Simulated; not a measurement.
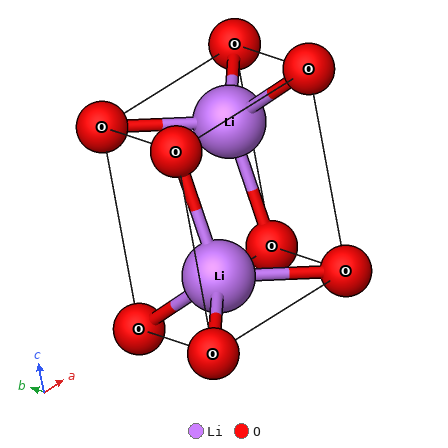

System: Li₂O, space group Fm-3m (No. 225). The picture shows the cell.

Starting cell:
```xyz
3
Lattice="0.0000 2.3095 2.3095 2.3095 0.0000 2.3095 2.3095 2.3095 0.0000" Properties=species:S:1:pos:R:3 pbc="T T T"
Li    1.1547    1.1547    1.1547
Li    3.4642    3.4642    3.4642
O     0.0000    0.0000    0.0000
```

Calculation: one atom of a crystal moved over a plane, all else fixed, by plane-wave density functional theory with PAW datasets, free energies less that of the undisturbed cell. Level: r2SCAN, no spin polarisation.

wave cutoff 500 eV; k mesh 8×8×8; occupations Gaussian; smearing width 0.05 eV; k shift (0, 0, 0) (mesh steps); start as given; moved atom 3; direction 1 (0.7071, 0.7071, 0) (Cartesian unit vector); direction 2 (0, 0, 1) (Cartesian unit vector).

What does the calculation give for the map of the energy change over displacement d2 and displacement d1? The grid: displacement d2 −0.6, −0.3, 0, 0.3, 0.6 Å; displacement d1 −0.6, −0.3, 0, 0.3, 0.6 Å.

At the origin the energy is lower than all eight neighbouring grid points, so a minimum lies at or close to the given structure. The energy change is least, 0.00 eV/cell, at displacement d2 of 0 Å and displacement d1 of 0 Å, and largest, 5.02 eV/cell, at displacement d2 of −0.6 Å and displacement d1 of −0.6 Å (and at equivalent points).

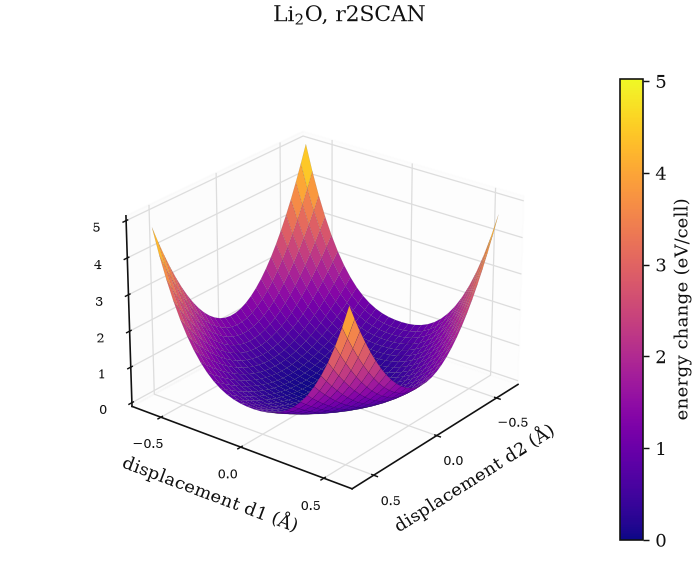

Caveats: reference crystal is not relaxed.

Time and hardware: 9 of the runs behind this (r2SCAN single point; inputs of 3 atoms) took 1.5 to 18 s of wall time each (median 10 s), on one thread of Arm Neoverse V1 (where recorded). Launch command of the longest: `dft run input.yaml --threads 1 --pin off --max-ram 1228MiB --backend cpu --events-out ev --progress --plain --runs-dir out`. Some hosts were shared with other jobs. The program was a development build.
